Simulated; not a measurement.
SiO2: field-gradient calculation (part 2 of 2)

SiO2 (I4/mmm, 24 atoms in the cell); DFT, PBE, plane-wave PAW, default files, scalar-relativistic, frozen cores not responding, no spin polarisation; cutoff 420 eV, 5×5×5 k-mesh, Fermi–Dirac smearing of 0.02 eV. The structure derives from a Materials Project entry. It belongs to a series of runs on one base structure; here: cores kept from responding.

Geometry of the input (Å; fractional positions):
```
-6.5170  6.5170  2.6240
6.5170  -6.5170  2.6240
6.5170  6.5170  -2.6240
Si 0.2102  0.3813  0.5915
Si 0.3813  0.7898  0.1711
Si 0.6187  0.2102  0.8289
Si 0.7898  0.3813  0.1711
Si 0.2102  0.6187  0.8289
Si 0.7898  0.6187  0.4085
Si 0.3813  0.2102  0.5915
Si 0.6187  0.7898  0.4085
O  0.8929  0.1071  0.5000
O  0.1071  0.6071  0.2143
O  0.3929  0.8929  0.7857
O  0.6071  0.3929  0.5000
O  0.1071  0.8929  0.5000
O  0.8929  0.3929  0.7857
O  0.6071  0.1071  0.2143
O  0.3929  0.6071  0.5000
O  0.2430  0.5000  0.7430
O  0.5000  0.7570  0.2570
O  0.5000  0.2430  0.7430
O  0.7570  0.5000  0.2570
O  0.3133  0.3133  0.6265
O  0.3133  0.6867  0.0000
O  0.6867  0.3133  -0.0000
O  0.6867  0.6867  0.3735
```

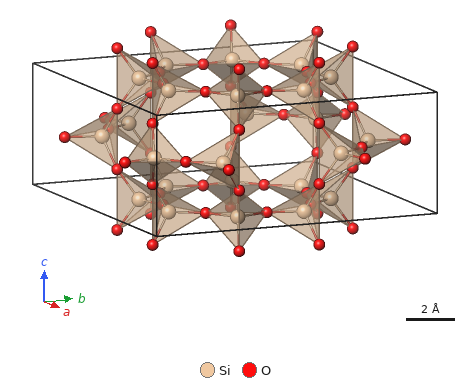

Figure 1. The input geometry (polyhedral view of the cell 2 times as large as that of the calculation, set on its symmetry axes, seen slightly off an axis; polyhedra are completed across the faces of the cell).

## Output, continued
```
--- PAW observables at the nuclei: V_zz in 10²¹ V/m², potentials from the cell's mean, atoms counted from 1 ---
  atom   1  Si V_zz =    +0.849036   η = 0.3840   by run symmetry: allowed
            electrostatic potential = -1351.469498 V   contact ρ = 12800.875360 e/Å³
  atom   2  Si V_zz =    +0.849036   η = 0.3840   by run symmetry: allowed
            electrostatic potential = -1351.469498 V   contact ρ = 12800.875360 e/Å³
  atom   3  Si V_zz =    +0.849036   η = 0.3840   by run symmetry: allowed
            electrostatic potential = -1351.469498 V   contact ρ = 12800.875360 e/Å³
  atom   4  Si V_zz =    +0.849036   η = 0.3840   by run symmetry: allowed
            electrostatic potential = -1351.469498 V   contact ρ = 12800.875360 e/Å³
  atom   5  Si V_zz =    +0.849036   η = 0.3840   by run symmetry: allowed
            electrostatic potential = -1351.469498 V   contact ρ = 12800.875360 e/Å³
  atom   6  Si V_zz =    +0.849036   η = 0.3840   by run symmetry: allowed
            electrostatic potential = -1351.469498 V   contact ρ = 12800.875360 e/Å³
  atom   7  Si V_zz =    +0.849036   η = 0.3840   by run symmetry: allowed
            electrostatic potential = -1351.469498 V   contact ρ = 12800.875360 e/Å³
  atom   8  Si V_zz =    +0.849036   η = 0.3840   by run symmetry: allowed
            electrostatic potential = -1351.469498 V   contact ρ = 12800.875360 e/Å³
  atom   9  O  V_zz =    +9.887898   η = 0.1218   by run symmetry: allowed   C_q = -6.1159 MHz
            electrostatic potential = -615.842061 V   contact ρ = 2153.271790 e/Å³
  atom  10  O  V_zz =    +9.887898   η = 0.1218   by run symmetry: allowed   C_q = -6.1159 MHz
            electrostatic potential = -615.842061 V   contact ρ = 2153.271790 e/Å³
  atom  11  O  V_zz =    +9.887898   η = 0.1218   by run symmetry: allowed   C_q = -6.1159 MHz
            electrostatic potential = -615.842061 V   contact ρ = 2153.271790 e/Å³
  atom  12  O  V_zz =    +9.887898   η = 0.1218   by run symmetry: allowed   C_q = -6.1159 MHz
            electrostatic potential = -615.842061 V   contact ρ = 2153.271790 e/Å³
  atom  13  O  V_zz =    +9.887898   η = 0.1218   by run symmetry: allowed   C_q = -6.1159 MHz
            electrostatic potential = -615.842061 V   contact ρ = 2153.271790 e/Å³
  atom  14  O  V_zz =    +9.887898   η = 0.1218   by run symmetry: allowed   C_q = -6.1159 MHz
            electrostatic potential = -615.842061 V   contact ρ = 2153.271790 e/Å³
  atom  15  O  V_zz =    +9.887898   η = 0.1218   by run symmetry: allowed   C_q = -6.1159 MHz
            electrostatic potential = -615.842061 V   contact ρ = 2153.271790 e/Å³
  atom  16  O  V_zz =    +9.887898   η = 0.1218   by run symmetry: allowed   C_q = -6.1159 MHz
            electrostatic potential = -615.842061 V   contact ρ = 2153.271790 e/Å³
  atom  17  O  V_zz =    +9.850403   η = 0.1806   by run symmetry: allowed   C_q = -6.0927 MHz
            electrostatic potential = -615.838530 V   contact ρ = 2153.209829 e/Å³
  atom  18  O  V_zz =    +9.850403   η = 0.1806   by run symmetry: allowed   C_q = -6.0927 MHz
            electrostatic potential = -615.838530 V   contact ρ = 2153.209829 e/Å³
  atom  19  O  V_zz =    +9.850403   η = 0.1806   by run symmetry: allowed   C_q = -6.0927 MHz
            electrostatic potential = -615.838530 V   contact ρ = 2153.209829 e/Å³
  atom  20  O  V_zz =    +9.850403   η = 0.1806   by run symmetry: allowed   C_q = -6.0927 MHz
            electrostatic potential = -615.838530 V   contact ρ = 2153.209829 e/Å³
  atom  21  O  V_zz =   +10.029755   η = 0.0733   by run symmetry: allowed   C_q = -6.2036 MHz
            electrostatic potential = -615.779355 V   contact ρ = 2153.098758 e/Å³
  atom  22  O  V_zz =   +10.029755   η = 0.0733   by run symmetry: allowed   C_q = -6.2036 MHz
            electrostatic potential = -615.779355 V   contact ρ = 2153.098758 e/Å³
  atom  23  O  V_zz =   +10.029755   η = 0.0733   by run symmetry: allowed   C_q = -6.2036 MHz
            electrostatic potential = -615.779355 V   contact ρ = 2153.098758 e/Å³
  atom  24  O  V_zz =   +10.029755   η = 0.0733   by run symmetry: allowed   C_q = -6.2036 MHz
            electrostatic potential = -615.779355 V   contact ρ = 2153.098758 e/Å³
--- Band table (eV; the first three rows and the last of 18) ---
  k-point 0: bands = ["-20.0715", "-19.6634", "-19.4889", "-19.4889", "-18.7791", "-18.7791", "-18.6748", "-18.0768", "-18.0113", "-18.0113", "-18.0084", "-18.0054", "-18.0047", "-18.0047", "-17.9940", "-17.9722", "-10.3421", "-9.0790", "-9.0076", "-9.0076", "-7.6638", "-7.6638", "-6.9903", "-6.3978", "-6.3812", "-6.2028", "-6.0276", "-6.0276", "-5.8352", "-5.8352", "-5.7880", "-5.3578", "-4.1184", "-3.7892", "-3.7323", "-3.7323", "-3.4864", "-3.3868", "-3.3868", "-3.3079", "-2.6888", "-2.6428", "-2.6167", "-2.6167", "-2.5866", "-2.5191", "-2.5191", "-2.4417", "-2.4417", "-2.2757", "-2.0968", "-2.0277", "-1.9746", "-1.8982", "-1.8222", "-1.8222", "-1.6551", "-1.0644", "-1.0644", "-1.0553", "-1.0185", "-0.7193", "-0.7193", "-0.5769", "4.9842", "6.9736", "7.1205", "7.1205", "7.2758", "8.1328", "8.1328", "8.3589", "8.5168", "8.6310", "8.6663", "8.6663", "8.9598", "9.2058", "9.3105", "9.4903", "9.4903", "9.7350", "9.9347", "9.9347", "10.0627", "10.1572", "10.2797", "10.2797"]
  k-point 1: bands = ["-20.0495", "-19.7532", "-19.4767", "-19.4024", "-18.9027", "-18.7997", "-18.5238", "-18.0712", "-18.0456", "-18.0205", "-18.0159", "-18.0113", "-17.9989", "-17.9972", "-17.9934", "-17.9741", "-10.2707", "-9.4032", "-8.9637", "-8.7419", "-7.8286", "-7.6731", "-6.8293", "-6.4086", "-6.4030", "-6.1858", "-6.0616", "-5.9595", "-5.9106", "-5.8352", "-5.7295", "-5.3949", "-4.0944", "-3.8373", "-3.7337", "-3.7324", "-3.4998", "-3.3707", "-3.3425", "-3.2737", "-2.6993", "-2.6908", "-2.6449", "-2.6002", "-2.5910", "-2.5255", "-2.5176", "-2.4513", "-2.4224", "-2.2404", "-2.0906", "-2.0349", "-1.9999", "-1.9725", "-1.9290", "-1.7928", "-1.4874", "-1.1016", "-1.0446", "-1.0314", "-1.0208", "-0.7514", "-0.7151", "-0.5788", "5.0940", "6.4585", "7.1899", "7.2125", "7.7253", "7.9329", "7.9494", "8.4824", "8.6249", "8.6751", "8.7064", "8.7102", "8.9740", "9.1549", "9.1792", "9.4081", "9.6457", "9.6845", "9.8864", "9.8996", "10.0146", "10.2282", "10.4088", "10.4711"]
  k-point 2: bands = ["-19.9865", "-19.8775", "-19.4537", "-19.3055", "-19.0054", "-18.8385", "-18.3328", "-18.1588", "-18.0574", "-18.0370", "-18.0196", "-18.0113", "-17.9932", "-17.9923", "-17.9906", "-17.9787", "-10.0701", "-9.7573", "-8.8756", "-8.5657", "-8.0491", "-7.6901", "-6.6080", "-6.4346", "-6.4183", "-6.1457", "-6.1406", "-5.9935", "-5.8399", "-5.8349", "-5.6862", "-5.4754", "-4.0284", "-3.9340", "-3.7360", "-3.7325", "-3.5165", "-3.3496", "-3.2951", "-3.1554", "-2.8618", "-2.7140", "-2.6483", "-2.5983", "-2.5706", "-2.5325", "-2.5149", "-2.4727", "-2.3699", "-2.1588", "-2.1204", "-2.0740", "-2.0682", "-2.0529", "-1.9604", "-1.7634", "-1.2938", "-1.1277", "-1.1224", "-0.9988", "-0.9473", "-0.8339", "-0.7079", "-0.5819", "5.4032", "5.8868", "7.3799", "7.3828", "7.6248", "7.6636", "8.2230", "8.4938", "8.5430", "8.7706", "8.8053", "8.9107", "8.9290", "9.1291", "9.2227", "9.2758", "9.4110", "9.5813", "9.9143", "10.0350", "10.2341", "10.3290", "10.5738", "10.6504"]
  k-point 17: bands = ["-19.9304", "-19.8918", "-19.6074", "-19.1425", "-19.1412", "-18.6565", "-18.3435", "-18.2773", "-18.0318", "-18.0269", "-18.0148", "-18.0094", "-17.9985", "-17.9955", "-17.9897", "-17.9851", "-9.8912", "-9.7728", "-9.1405", "-8.4130", "-8.3750", "-7.4249", "-6.5927", "-6.5620", "-6.3021", "-6.0786", "-5.9999", "-5.9628", "-5.9192", "-5.8982", "-5.6182", "-5.6045", "-3.9851", "-3.9547", "-3.7744", "-3.6952", "-3.5527", "-3.2752", "-3.2401", "-3.1718", "-2.9077", "-2.7384", "-2.6563", "-2.6024", "-2.5927", "-2.5876", "-2.5792", "-2.4425", "-2.3002", "-2.1848", "-2.1725", "-2.1685", "-2.0431", "-1.9972", "-1.9895", "-1.7159", "-1.2068", "-1.1835", "-1.1402", "-0.9429", "-0.8823", "-0.8271", "-0.7842", "-0.5879", "5.7559", "6.0295", "6.4748", "6.7006", "8.1489", "8.3315", "8.3942", "8.4136", "8.6425", "8.7062", "8.8208", "8.9736", "9.0750", "9.1663", "9.1778", "9.3326", "9.5905", "9.7256", "9.8405", "9.9283", "10.0916", "10.2648", "10.3430", "10.3799"]
--- Löwdin populations: 24 sites ---
  site symbol       q [e]
     0     Si      2.1812
     1     Si      2.1812
     2     Si      2.1812
     3     Si      2.1812
     4     Si      2.1812
     5     Si      2.1812
     6     Si      2.1812
     7     Si      2.1812
     8      O      6.8013
     9      O      6.8013
    10      O      6.8013
    11      O      6.8013
    12      O      6.8013
    13      O      6.8013
    14      O      6.8013
    15      O      6.8013
    16      O      6.7934
    17      O      6.7934
    18      O      6.7934
    19      O      6.7934
    20      O      6.8030
    21      O      6.8030
    22      O      6.8030
    23      O      6.8030
  spilling = 0.013709 (of n_electrons = 128.000000)
```

## File populations.tsv
```
# site	symbol	l	j	q
# orbitals = lowdin
# n_electrons = 128.000000
# spilling = 0.013709
0	Si	0_3S	-	0.679285
0	Si	1_3P	-	1.501885
1	Si	0_3S	-	0.679285
1	Si	1_3P	-	1.501885
2	Si	0_3S	-	0.679285
2	Si	1_3P	-	1.501885
3	Si	0_3S	-	0.679285
3	Si	1_3P	-	1.501885
4	Si	0_3S	-	0.679285
4	Si	1_3P	-	1.501885
5	Si	0_3S	-	0.679285
5	Si	1_3P	-	1.501885
6	Si	0_3S	-	0.679285
6	Si	1_3P	-	1.501885
7	Si	0_3S	-	0.679285
7	Si	1_3P	-	1.501885
8	O	0_2S	-	1.595728
8	O	1_2P	-	5.205538
9	O	0_2S	-	1.595728
9	O	1_2P	-	5.205538
10	O	0_2S	-	1.595728
10	O	1_2P	-	5.205538
11	O	0_2S	-	1.595728
11	O	1_2P	-	5.205538
12	O	0_2S	-	1.595728
12	O	1_2P	-	5.205538
13	O	0_2S	-	1.595728
13	O	1_2P	-	5.205538
14	O	0_2S	-	1.595728
14	O	1_2P	-	5.205538
15	O	0_2S	-	1.595728
15	O	1_2P	-	5.205538
16	O	0_2S	-	1.591141
16	O	1_2P	-	5.202266
17	O	0_2S	-	1.591141
17	O	1_2P	-	5.202266
18	O	0_2S	-	1.591141
18	O	1_2P	-	5.202266
19	O	0_2S	-	1.591141
19	O	1_2P	-	5.202266
20	O	0_2S	-	1.590892
20	O	1_2P	-	5.212130
21	O	0_2S	-	1.590892
21	O	1_2P	-	5.212130
22	O	0_2S	-	1.590892
22	O	1_2P	-	5.212130
23	O	0_2S	-	1.590892
23	O	1_2P	-	5.212130
```

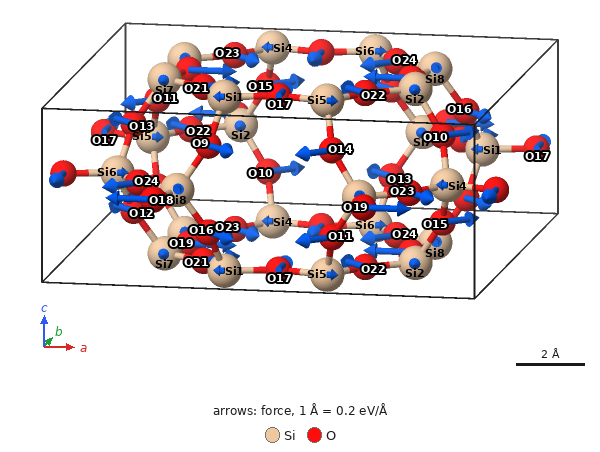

Figure 2. Forces on the atoms as blue arrows (ball-and-stick view of the cell 2 times as large as that of the calculation, set on its symmetry axes, seen slightly off an axis; atoms are numbered from 1 in the order of the input). The largest act on O17, O18, O19, O20 (0.29 eV/Å); O9, O10, O11, O12, O13, O14 and 2 more (0.27 eV/Å); O21, O22, O23, O24 (0.26 eV/Å). The geometry is not a stationary point of this energy.

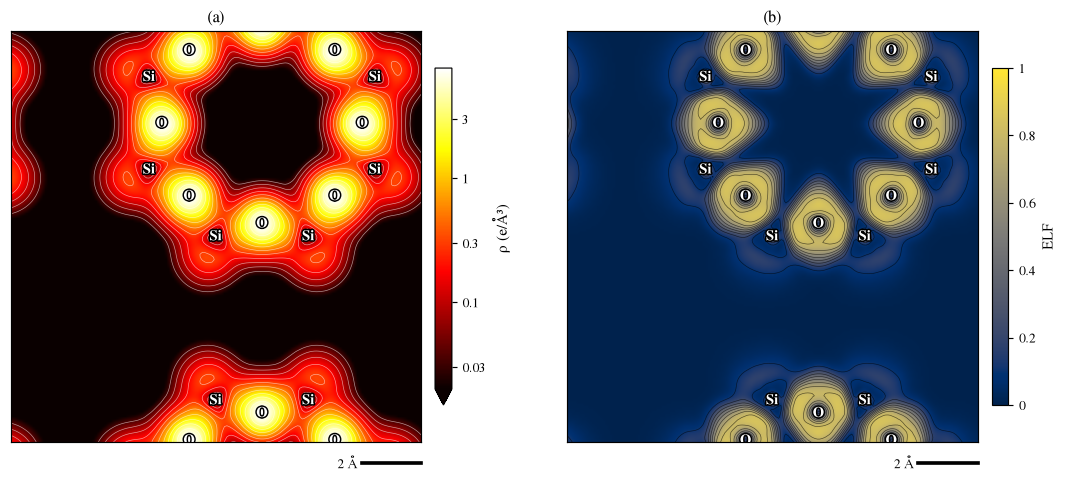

Figure 3. (a) valence pseudo-density; (b) electron localisation function on the (001) plane of the conventional cell. The section cuts through Si and O sites. Si–O (1.61 Å): ρ is about 1.3 e/Å³ halfway; the ELF peaks at about 0.85 between the atoms (a shared but strongly polarised pair). The density dies away to nearly zero in the voids. The plotted fields are those of the smooth pseudo-waves, so they aren't physical inside the PAW spheres.

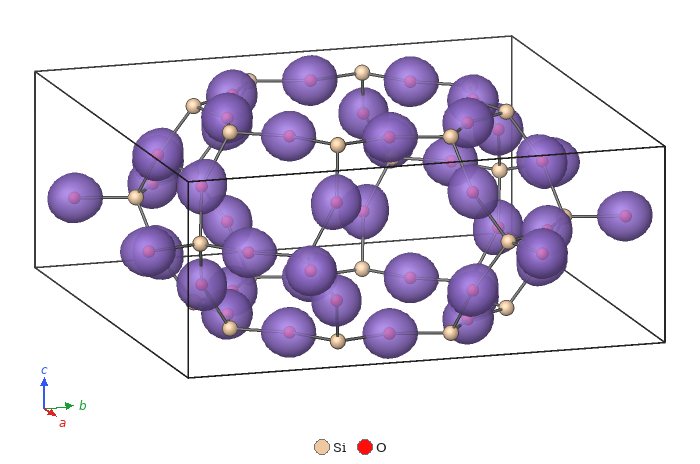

Figure 4. Isosurface of the valence electron density at 1.5 e/Å³ (purple), seen slightly off an axis. Sticks mark near contacts. The outline is the cell set on symmetry axes. At this value the density breaks into separate islands; it holds about 50 % of the electrons treated as valence. It is pinched off along the Si–O (1.61 Å) contacts. On the grid the lowest density along these lines, outside the cores, is 1.1 e/Å³ (Si–O, 1.61 Å).

## Summary

```tsv
quantity	value
outcome	converged
space group (tolerance 0.01 Å)	I4/mmm (139)
electrons treated	128
free energy	−14192.4846 eV
Fermi energy	2.233 eV
gap on the k-point mesh	5.56 eV
pressure	3.49 GPa
field gradient V_zz (10²¹ V/m²)	Si 0.85, Si 0.85, Si 0.85, Si 0.85, Si 0.85, Si 0.85, Si 0.85, Si 0.85 (the first 8 of 24 sites)
largest force (length of the vector), held atoms and coordinates included	0.290 eV/Å
wall time	44 s
peak memory	1.1 GiB
```

## Notes

Warnings of the run: the exchange-correlation potential is rough where the density is thin.

Hardware: one thread of Intel Xeon 6975P-C (Granite Rapids). The host was shared with other jobs. The program was a development build.
